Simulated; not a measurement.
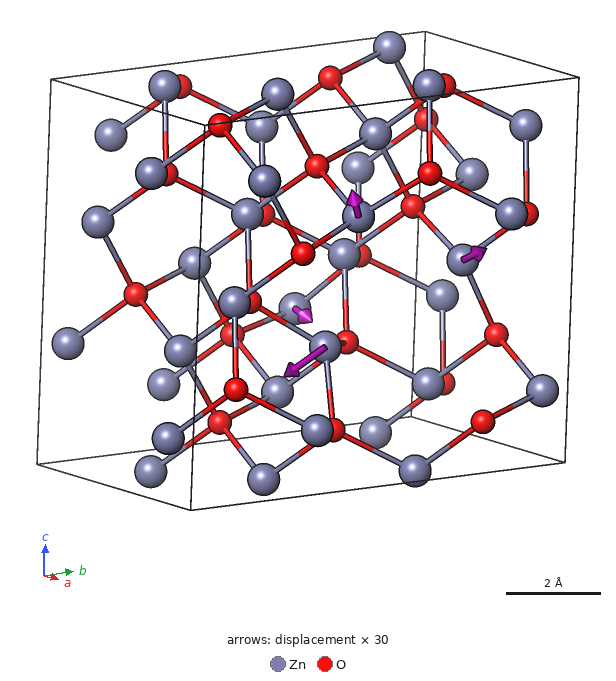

This is a relaxation of a defect cell of composition Zn₂₄O₂₃ (cell charge +1). The starting structure is drawn; purple arrows show the displacements, 30 times their true length.

Style: ball-and-stick. Shown: the cell of the calculation, slightly off an axis.

Case: O vacancy (site b), charge +1, atoms relaxed at the host's cell, started again with a moment of 3 muB.

Method: DFT PBE, scalar-relativistic, plane waves, PAW. (plane-wave cutoff 420 eV; k-point mesh 2 × 2 × 2; occupations gaussian; smearing width 0.01 eV; collinear spin; atoms relaxed in a fixed cell; force threshold 0.025 eV/Å; at most 45 steps)

Atoms of which element are displaced furthest, and by how much?

Answer. Zinc: up to 0.042 Å, against 0.006 Å for oxygen.

Describe the change and its energy.

Answer. The atom that moves furthest is a Zn atom (0.042 Å along [−1 −1 −1]). Largest moves by element: Zn 0.042 Å, O 0.006 Å. The cell doesn't change. Near-neighbour distances that change, for instance: O–Zn 1.950 → 1.944 Å. The energy falls by 3.3 meV per cell of the calculation in 2 geometry steps. Largest force component: 0.064 eV/Å at the start, 0.0065 eV/Å at the end. The program noted that the starting moments weren't kept. The run took 91 s on 4 threads of Oxide Virtual Turin-like Processor (Zen 5), with other jobs on the host, peak memory 3.3 GiB.

Limits of the set-up: the k-point mesh may be coarse for a cell with partly filled bands; the periodic images lie only 8.4 Å apart, so the values are limited by the cell's size; the cell is charged, on a uniform background, and energies carry no finite-size correction.
